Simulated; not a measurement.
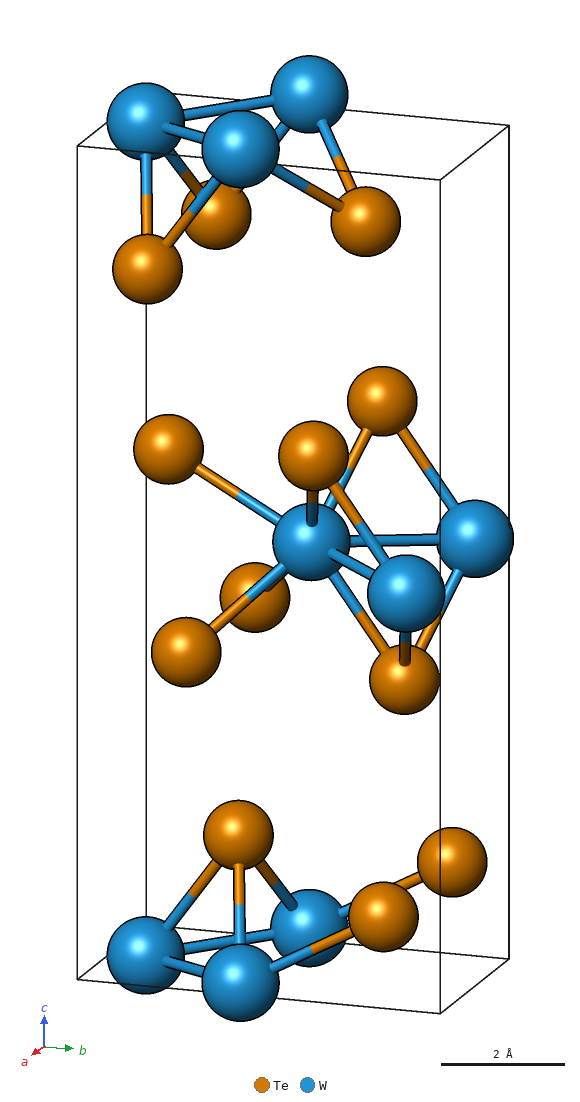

Ball-and-stick representation of a periodic structure, projected slightly off an axis. The box is the conventional unit cell; atoms on or close to its faces, edges and corners are drawn wherever they repeat.

Q: Work out the formula from the picture.

A: Te2W. The cell holds 8 Te, 4 W, counting shared atoms by their share.

Q: What kind of lattice is this?

A: Primitive orthorhombic.

Q: Identify the space group.

A: Pmn2_1 (No. 31).

Q: What lies around W?

A: Six Te and two W (about 2.7 to 2.8 Å to Te, 2.8 Å to W). Some metal-metal contacts may not be counted.

Q: What does the coordination shell of Te look like?

A: Each Te has three W in a trigonal pyramidal arrangement at about 2.7 to 2.8 Å.

Q: Does the bonding give isolated units, chains, sheets or a framework?

A: The contacts within bonding distance build Te2W layers parallel to (001).

The cell started as a structure as deposited in the Crystallography Open Database. The picture shows the end point of a geometry optimisation with DFT PBEsol, scalar-relativistic, plane waves, PAW.

The PBEsol cell relaxation behind this (12 atoms in its input) took 4.1 min of wall time on 4 threads of Intel Xeon 6975P-C (Granite Rapids), with a peak memory of 2.1 GiB. Launch command: `dft run input.yaml --threads 4 --pin off --max-ram 12288MiB --backend cpu --events-out ev --progress --plain --runs-dir out`. The host was shared, and the program was a development build.
